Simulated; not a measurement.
As2O3 (20 atoms in the cell), run with an electronic-structure code.

```
crystal:
  lattice:
    - [0.0, 5.5736127519, 5.5736127519]
    - [5.5736127519, 0.0, 5.5736127519]
    - [5.5736127519, 5.5736127519, 0.0]
  atoms:
    - { symbol: As, position: [0.35291142, 0.35291142, 0.35291142] }
    - { symbol: As, position: [0.30873426, 0.89708858, 0.89708858] }
    - { symbol: As, position: [0.89708858, 0.89708858, 0.30873426] }
    - { symbol: As, position: [0.89708858, 0.30873426, 0.89708858] }
    - { symbol: As, position: [0.35291142, 0.35291142, 0.94126574] }
    - { symbol: As, position: [0.35291142, 0.94126574, 0.35291142] }
    - { symbol: As, position: [0.94126574, 0.35291142, 0.35291142] }
    - { symbol: As, position: [0.89708858, 0.89708858, 0.89708858] }
    - { symbol: O, position: [0.423748, 0.076252, 0.423748] }
    - { symbol: O, position: [0.173748, 0.826252, 0.173748] }
    - { symbol: O, position: [0.423748, 0.423748, 0.076252] }
    - { symbol: O, position: [0.076252, 0.423748, 0.423748] }
    - { symbol: O, position: [0.423748, 0.076252, 0.076252] }
    - { symbol: O, position: [0.076252, 0.076252, 0.423748] }
    - { symbol: O, position: [0.826252, 0.826252, 0.173748] }
    - { symbol: O, position: [0.173748, 0.173748, 0.826252] }
    - { symbol: O, position: [0.076252, 0.423748, 0.076252] }
    - { symbol: O, position: [0.826252, 0.173748, 0.173748] }
    - { symbol: O, position: [0.173748, 0.826252, 0.826252] }
    - { symbol: O, position: [0.826252, 0.173748, 0.826252] }
kpoints:
  mp_grid: { grid: [4, 4, 4] }
scf:
  occupations: { method: fermi_dirac, width: 0.02 }
  max_iter: 80
hamiltonian:
  xc: pbe
  pseudopotentials: { kind: paw }
output:
  forces: true
  stress: true
  populations: true
  efg:
    quadrupole_moments_barn: { As: 0.311, O: -0.02558 }
    contact_densities: true
basis:
  ecutrho_ratio: 2
```

Run as:
```bash
dft run input.yaml --threads 1 --pin off --max-ram 2560MiB --backend cpu --events-out ev --progress --plain --runs-dir out
```

Question: What does the convergence history look like?

Answer: The run converged; it took 7 iterations. The residual falls at every step. The input holds an odd setting (a density cutoff under four times that of the waves). The SCF closed, but its energy differs from that of a run with usual settings by more than 1 meV per atom.

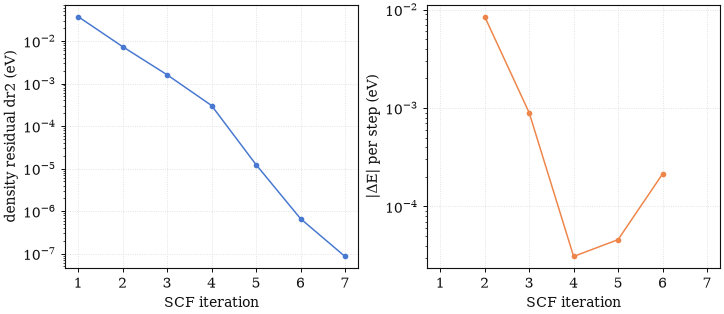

SCF iterations of a calculation: density residual dr2, step-to-step change of the Harris–Foulkes energy. Energy differences below 3 × 10⁻⁶ eV aren't drawn. The starting density is a sum of atomic densities corrected by a trained network.

Cost: of two timed runs behind this (inputs of 20 atoms), the shorter needed 23 s of wall time and the longer 24 s, on one thread of Intel Xeon Platinum 8375C (Ice Lake). The hosts were shared, so the times are rough. The program was a development build.
